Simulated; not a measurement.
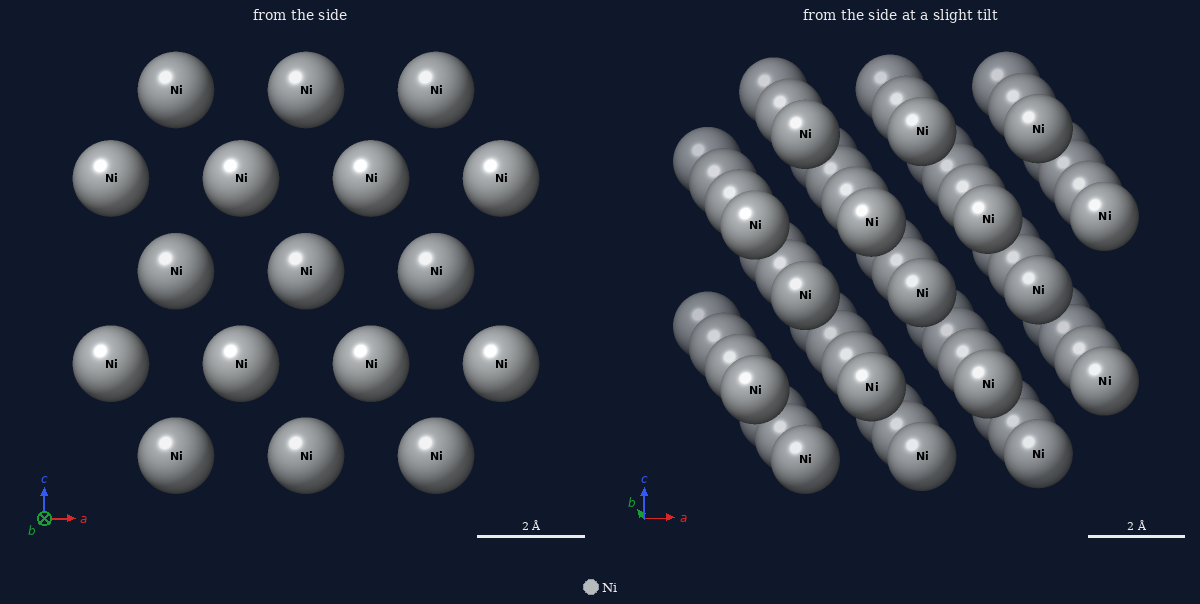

A spheres-only picture of a periodic slab, seen from the side and from the side at a slight tilt. The surface normal points up in side views; the vacuum is left out. 3×3 cells are drawn in the plane, with atoms at the edges repeated.

The cell holds 5 Ni. The slab was cut from bulk Ni (Fm-3m).

### What is the slab's thickness, atom centre to atom centre?

About 7 Å from the lowest to the highest atom.

### Write the layer sequence, upper face first.

Five planes: Ni / Ni / Ni / Ni / Ni.

### Along which plane was the crystal cut?

(1 0 0).

Level of theory and settings: unnamed code, DFT PBEsol, scalar-relativistic, plane waves, PAW, a kinetic-energy cutoff of 420 eV, a 12×12×1 grid in reciprocal space, Gaussian smearing of 0.1 eV, collinear spins.

### Give the work function of each face.

5.07 eV on both faces.

Starting structure: a structure as deposited in the Crystallography Open Database, from which, or from its relaxed cell, a slab was cut. The atoms were relaxed in a fixed cell with DFT PBEsol, scalar-relativistic, plane waves, PAW, but for two held in place.

Timing: a run of the PBEsol relaxation behind this (5 atoms in its input) took 61 s of wall time on 2 threads of Intel Xeon 6975P-C (Granite Rapids), with a peak memory of 0.67 GiB. Command: `dft run input.yaml --threads 2 --pin off --max-ram 5120MiB --backend cpu --events-out ev --progress --plain --runs-dir out`. The host was shared, and the program was a development build.
